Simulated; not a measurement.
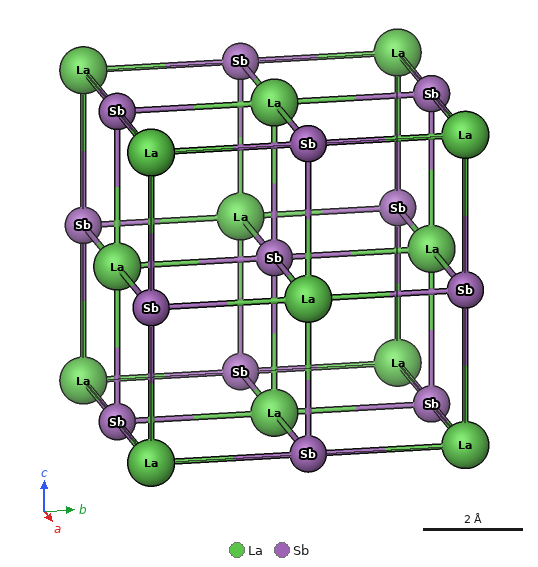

Drawn in the ball-and-stick manner and seen slightly off an axis. Atoms at the boundary of the conventional unit cell (the box) are drawn once for each face, edge or corner they touch.

Counted as bonded: La–Sb up to 4.12 Å (cut-off distances).

Question: Find the formula by counting the atoms in the cell.

Answer: LaSb. The cell holds 4 La, 4 Sb, counting shared atoms by their share.

Question: Lattice type?

Answer: Face-centred cubic.

Question: What is the Hermann-Mauguin symbol of the space group?

Answer: Fm-3m (No. 225), with La on 4a and Sb on 4b.

Question: Which textbook structure type do you recognise?

Answer: Rock salt (NaCl type).

Question: What extended units do the bonds make?

Answer: The bonds build a three-dimensional framework.

The structure was taken from a structure as deposited in the Crystallography Open Database. The structure drawn was relaxed with DFT, HSE06, plane waves, PAW.

Cost: the HSE06 relaxation behind this (2 atoms in its input) took 55 s of wall time on 2 threads (processor not recorded). Command: `dft run input.yaml --threads 2 --pin off --max-ram 2211MiB --backend cpu --events-out ev --progress --plain --runs-dir out`. The program was a development build.
